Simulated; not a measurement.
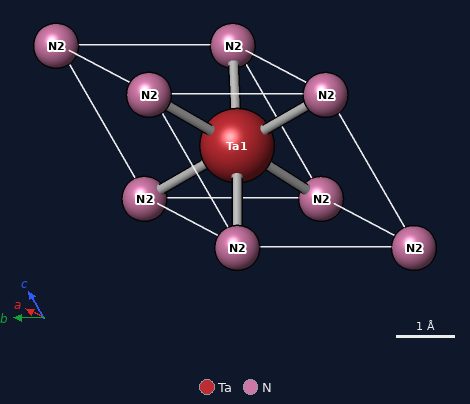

The input geometry (ball-and-stick view of the cell of the calculation, seen at an oblique angle; atoms are numbered from 1 in the order of the input). An atom can appear more than once, as a periodic image.

Run report: TaN, single-point calculation

- system: TaN (I4mm, 2 atoms in the cell)
- method: DFT r2SCAN, scalar-relativistic, plane waves, PAW, no spin polarisation

The structure derives from an entry of the Crystallography Open Database. It belongs to a series of runs on one base structure; here: all N atoms moved -0.050 Å, as atom 2 towards its neighbour atom 1 (Ta) at 2.179 A. Figures and captions count atoms from 1; the log counts them from 0 in places.

## Input file
```yaml
crystal:
  lattice:
    - [0.0, 2.179, 2.179]
    - [2.179, 0.0, 2.179]
    - [2.179, 2.179, 0.0]
  atoms:
    - { symbol: Ta, position: [0.5, 0.5, 0.5] }
    - { symbol: "N", position: [0.0114731528, 0.0114731528, -0.0114731528] }
basis:
  ecutwfc: 500
kpoints:
  mp_grid: { grid: [18, 18, 18] }
hamiltonian:
  xc: r2scan
scf:
  occupations: { method: gaussian, width: 0.15 }
output:
  forces: true
  stress: true
  eigenvalues: true
  write_density: true
  write_potential: true
  elf: true
  volumetric_format: npy
```

Command:
```bash
dft run input.yaml --threads 1 --pin off --max-ram 2560MiB --backend cpu --events-out ev --progress --plain --runs-dir out
```

## What the program printed
```
Engine: dft, x86_64-unknown-linux-gnu
Pseudopotentials: kind: paw
Pseudopotential: Ta, paw, valence charge 13, recommended cutoff 500 eV (meta_gga), Ta.paw
Pseudopotential: N, paw, valence charge 5, recommended cutoff 500 eV (meta_gga), N.paw
Functional definition: r2SCAN
  parameter k0 = 0.174
  parameter k1 = 0.065
  parameter a1 = 4.9479
  exchange = r2scan_x(k0 = k0, k1 = k1, a1 = a1)
  correlation = r2scan_c
Crystal: 2 atoms, lattice volume = 20.692 Å³
Basis set: ecut = 500 eV, 531 PW (Γ), exchange–correlation on 96×96×96 points (64 copies of the dense FFT grid, shifted against one another)
Bands: 13, of which v1, the nominal top of the filled ones, is band 9 counted from 1 (8 counted from 0)
Symmetry: 8 space group operations
Space group: I4mm (ITA 107), of the structure as read, at distance tolerance 2.7e-5 Å
k-points: 480 of 5832 (time reversal used)
Non-local potential: Ta, projectors of the file, l = 0: 3, l = 1: 2, l = 2: 2, l = 3: 1
Non-local potential: N, projectors of the file, l = 0: 2, l = 1: 2, l = 2: 1
PAW form: soft (Blöchl's): semilocal exchange-correlation on the pseudo side does not see the compensation charge
PAW frozen core: Ta, regenerated for the run's functional (the file was generated under x = pbe(κ = 0.804, μ = 0.2195149727645171), c = pbe(β = 0.06672455060314922))
PAW frozen core: N, regenerated for the run's functional (the file was generated under x = pbe(κ = 0.804, μ = 0.2195149727645171), c = pbe(β = 0.06672455060314922))
PAW one-centre angular grid: Ta, 590 points (default); XC on 160 Gauss nodes
PAW one-centre angular grid: N, 302 points (default); XC on 160 Gauss nodes
Initial density: superposition of atomic densities (neutral atoms: chi_scale 0, normalization atom), corrected by the library's trained network
Initial wavefunctions: pseudopotential atomic-orbital guess
Functional: x = r2scan, c = r2scan; τ floored in thin density (d = 2e-4 eV/Å³)
SCF iter   1: F=—  HF=-10330.956004 eV  |F-HF|=—  |Δ(HF+E_count)|=         —  Δρ=7.33e-3  dr2=3.39e-3  dr2_τ=1.45e-1  ethr=1.77e-3  ⟨swp⟩=5.6  Hψ=78288  notcnv=0  defer=82
automatic band count: the SCF goes on with 17 bands, as 13 were too few: the levels above may hold too much charge
preconditioner: auto → none  [metal: Δε(μ)=0.004 eV  Ē_g=16.785 eV  σ=0.150 eV  W_gap=0.01  n_scr=8 (ndim 8)  ℏωp=25.8 eV  f_vac=0.000  D(μ)=0.80/eV (n_scr^D=8)  sad-step TF]
SCF iter   2: F=—  HF=-10331.031980 eV  |F-HF|=—  |Δ(HF+E_count)|=   7.60e-2  Δρ=6.22e-3  dr2=5.13e-3  dr2_τ=3.32e-4  ethr=1.88e-5  ⟨swp⟩=2.0  Hψ=18483  notcnv=0  defer=1192
SCF iter   3: F=—  HF=-10331.032208 eV  |F-HF|=—  |Δ(HF+E_count)|=   2.28e-4  Δρ=3.75e-3  dr2=9.22e-4  dr2_τ=1.67e-4  ethr=1.88e-5  ⟨swp⟩=2.2  Hψ=8908  notcnv=0  defer=1192
SCF iter   4: F=—  HF=-10331.032887 eV  |F-HF|=—  |Δ(HF+E_count)|=   6.78e-4  Δρ=1.61e-3  dr2=5.39e-4  dr2_τ=4.59e-5  ethr=5.12e-6  ⟨swp⟩=2.1  Hψ=9648  notcnv=0  defer=1192
SCF iter   5: F=—  HF=-10331.032801 eV  |F-HF|=—  |Δ(HF+E_count)|=   8.61e-5  Δρ=9.09e-4  dr2=1.93e-4  dr2_τ=5.40e-6  ethr=2.99e-6  ⟨swp⟩=1.0  Hψ=6945  notcnv=0  defer=1192
SCF iter   6: F=—  HF=-10331.032766 eV  |F-HF|=—  |Δ(HF+E_count)|=   3.45e-5  Δρ=3.35e-4  dr2=2.64e-5  dr2_τ=7.99e-7  ethr=1.07e-6  ⟨swp⟩=1.3  Hψ=7425  notcnv=0  defer=1192
SCF iter   7: F=—  HF=-10331.032763 eV  |F-HF|=—  |Δ(HF+E_count)|=   3.16e-6  Δρ=8.17e-5  dr2=1.50e-6  dr2_τ=4.87e-8  ethr=1.47e-7  ⟨swp⟩=2.1  Hψ=8795  notcnv=0  defer=1192
SCF iter   8: F=-10331.032763 eV  HF=-10331.032763 eV  |F-HF|=3.33e-8  |Δ(HF+E_count)|=   1.01e-7  Δρ=1.76e-5  dr2=6.56e-8  dr2_τ=3.10e-9  ethr=5.56e-10  ⟨swp⟩=11.7  Hψ=53535  notcnv=0
SCF 1 converged in 8 iterations: F = -10331.032763 eV  dr2 = 6.56e-8
  greatest PAW one-centre occupation: 0.998 electrons in one spin orbital (limit 2), on the Ta atom at site 0 (counted from 0), in its partial waves of l = 0
```

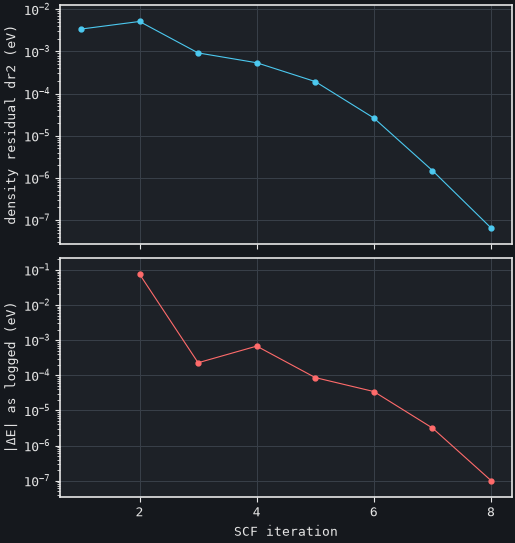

Convergence of the self-consistent field: density residual dr2 and size of the energy change against the SCF iteration. The residual falls almost steadily, with no more than small rises.

```
SCF converged after 8 iterations
Free energy (F): -10331.032763 eV
Harris-Foulkes:  -10331.032763 eV  (|F-HF|=3.33e-8)
Internal energy: -10331.023772 eV  (E = F + TS)
E sigma→0 (E₀):  -10331.028267 eV
Entropy (-TS):   -0.008991 eV (-4.496 meV/atom)
Fermi energy:    22.422090 eV
--- Per-component energies (eV) ---
  E_band       = -49.481625
  E_kinetic    = 505.275183
  E_local      = -566.387945  (includes V_loc(G=0)·N_el)
  E_nonlocal   = 60.166961
  E_hartree    = 193.110305
  E_xc         = -266.464020
  E_vxc        = -309.654236  (∫ρ·V_xc dr)
  E_paw        = -8552.655187  (= ΣΔE_a)
  E_vpaw       = -141.106415  (= ΣTr[D̂ρ^β])
  E_aug_tail   = 0.000081  (compensation charges beyond the density's cutoff)
  E_vtau       = 16.001881  (kinetic-family band-sum trace: ∫τ·v_τ [+ j·A + Jᵃ·Aᵃ] dr)
  E_ewald      = -1703.283306
  E_core_change = -0.785845  (= ΣΔE_core)
  E_smearing   = -0.008991  (= −TS)
  E_closure    = -0.000000  (closes the sum)
  Σ components = -10331.032763   (vs F -10331.032763, Δ=0.00e0)
--- Forces (eV/Å), atoms counted from 1 ---
  atom   1  Ta     0.00000000     0.00000000     0.44709834
  atom   2  N      0.00000000     0.00000000    -0.44706872
  max |Σ_I F_I| component: 2.96e-5 eV/Å
--- Stress (GPa, compression-positive) ---
        9.786089       0.000000       0.000000
        0.000000       9.786089       0.000000
        0.000000       0.000000      11.125751
  P = ⅓ Tr σ = 10.2326 GPa (102.326 kbar)
--- Band table (eV; the first three rows and the last of 480) ---
  k-point 0: bands = ["-49.0216", "-14.6046", "-14.6016", "-14.6016", "2.2017", "18.1108", "18.1108", "18.1213", "20.1860", "20.2674", "20.2674", "22.6026", "22.6853", "24.4034", "32.0939", "47.4983", "47.4983"]
  k-point 1: bands = ["-49.0195", "-14.6349", "-14.6061", "-14.6043", "2.2809", "17.6395", "17.8503", "17.9421", "20.2710", "20.3768", "20.4604", "22.9299", "23.0056", "24.6408", "32.3381", "46.3788", "46.9701"]
  k-point 2: bands = ["-49.0135", "-14.7262", "-14.6139", "-14.6121", "2.5113", "16.7707", "17.2526", "17.3254", "20.5627", "20.6671", "20.7726", "23.7576", "23.8192", "25.2704", "33.0269", "44.4262", "45.6451"]
  k-point 479: bands = ["-48.9301", "-15.4236", "-14.9204", "-14.9204", "3.4111", "15.2771", "16.6169", "17.3477", "17.3477", "24.7738", "26.1378", "26.1378", "27.3905", "30.0637", "32.3109", "39.8738", "39.8738"]
```

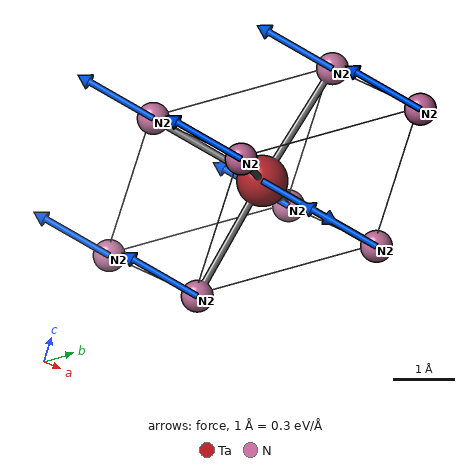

Forces on the atoms as blue arrows (ball-and-stick view of the cell of the calculation, seen slightly off an axis; atoms are numbered from 1 in the order of the input). The largest act on Ta1 (0.45 eV/Å); N2 (0.45 eV/Å). The geometry is not a stationary point of this energy.

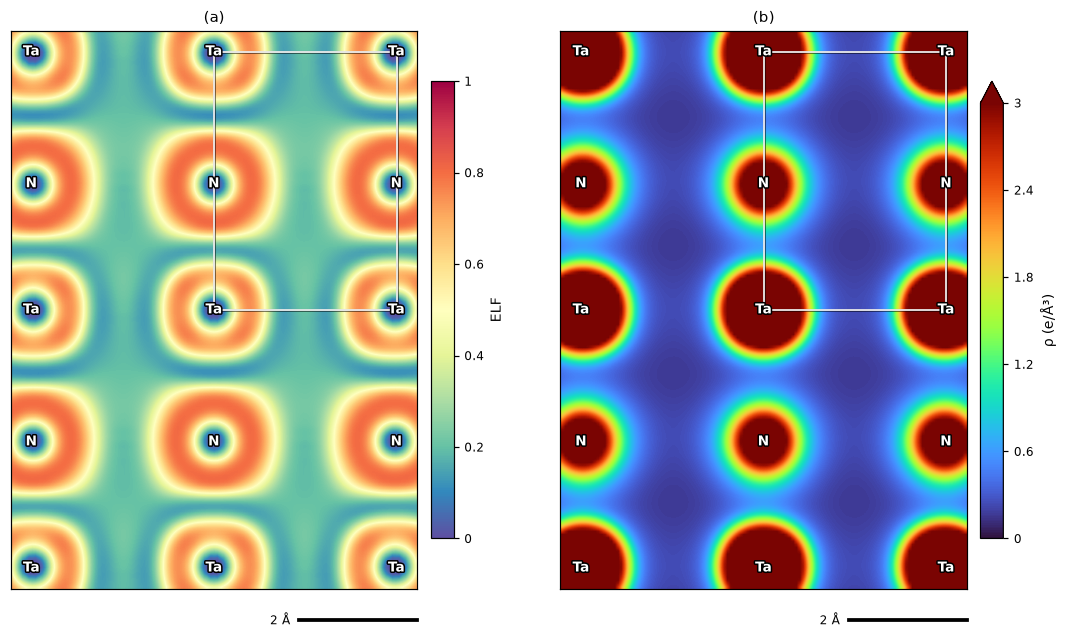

(a) electron localisation function; (b) valence electron density on the (100) plane of the conventional cell. Ta–N (2.13 Å): ρ is about 0.63 e/Å³ halfway; the ELF is about 0.15 at the midpoint; a polar contact without a shared pair, in a metal. Ta–Ta (3.08 Å): ρ at the midpoint is about 0.24 e/Å³; the ELF is about 0.20 at the midpoint (no localised pair between them). Ta–N (2.23 Å): ρ is about 0.49 e/Å³ halfway; the ELF is about 0.15 at the midpoint (no shared pair; the contact is polar). Away from the nuclei the density in this plane falls to 0.17 e/Å³ at its lowest. The strong features right at Ta lie inside the PAW spheres (semicore, d or f shells) and say nothing about bonding. The plotted fields are those of the smooth pseudo-waves, so they aren't physical inside the PAW spheres.

## Results in brief

```json
{"quantity": "outcome", "value": "converged"}
{"quantity": "space group (tolerance 0.01 Å)", "value": "I4mm (107)"}
{"quantity": "electrons treated", "value": "18"}
{"quantity": "free energy", "value": "−10331.0328 eV"}
{"quantity": "Fermi energy", "value": "22.422 eV"}
{"quantity": "gap on the k-point mesh", "value": "none (metallic)"}
{"quantity": "pressure", "value": "10.23 GPa"}
{"quantity": "largest force (length of the vector)", "value": "0.447 eV/Å"}
{"quantity": "hardware", "value": "1 thread of Intel Xeon @ 2.50GHz (Skylake/Cascade Lake), 32 GiB of memory available, shared host"}
{"quantity": "wall time", "value": "55 s"}
{"quantity": "peak memory", "value": "0.62 GiB"}
```

Spin–orbit coupling is left out, which matters for Ta. The cell is under a pressure of 10.2 GPa at this level, so it is not at its volume of zero pressure.
